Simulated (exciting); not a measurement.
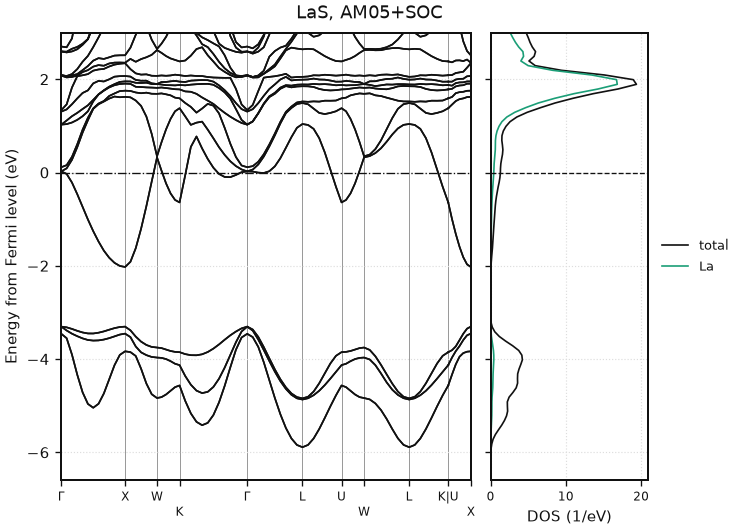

Band structure and density of states. Energies are counted from the Fermi level. The partial curves are projected inside the muffin-tin spheres; the rest of the total lies in parts that aren't drawn and between the spheres.

**Which Bravais lattice do the labels of the path belong to?**

A face-centred cubic lattice: the path Γ–X–W–K–Γ–L–U–W–L–K|U–X runs through the special points of its Brillouin zone.

System: rocksalt LaS, space group Fm-3m, 2 atoms in the primitive cell.

```cif
data_structure
_symmetry_space_group_name_H-M 'Fm-3m'
_symmetry_Int_Tables_number 225
_cell_length_a 5.8540
_cell_length_b 5.8540
_cell_length_c 5.8540
_cell_angle_alpha 90.000
_cell_angle_beta 90.000
_cell_angle_gamma 90.000
_cell_volume 200.61
loop_
_atom_site_label
_atom_site_type_symbol
_atom_site_symmetry_multiplicity
_atom_site_Wyckoff_symbol
_atom_site_fract_x
_atom_site_fract_y
_atom_site_fract_z
_atom_site_occupancy
La1 La 4 a 0.00000 0.00000 0.00000 1
S1 S 4 b 0.00000 0.50000 0.00000 1
```

Level of theory: AM05, all-electron LAPW+lo, shipped species files, valence relativity iora*, spin-orbit coupling, no magnetisation, 6×6×6 k mesh, Gaussian smearing of 0.027 eV; code exciting.

**Does this material conduct, going by its bands?**

A metal: bands cross the Fermi level along this path.

**What is the density of states at the Fermi level?**

The density of states at the Fermi level is about 1.3 per eV and cell (mean within 0.25 eV), or 0.63 per atom.

**Where is the tallest peak in the window, and which states make it?**

The tallest peak in the window is at 1.9 eV; by projected weight it is La almost alone (inside the spheres).

The k mesh is thin for a metal, so its Fermi level is uncertain. The k mesh is thin for a density of states, so fine features aren't converged. Bands are joined in order of energy, so crossings between the computed points show as kinks or gaps.

Time and hardware: the AM05 band structure with spin-orbit coupling behind this (2 atoms in its input) took 4.5 min on one thread of Arm Neoverse V1. The host was shared, so the time is rough.
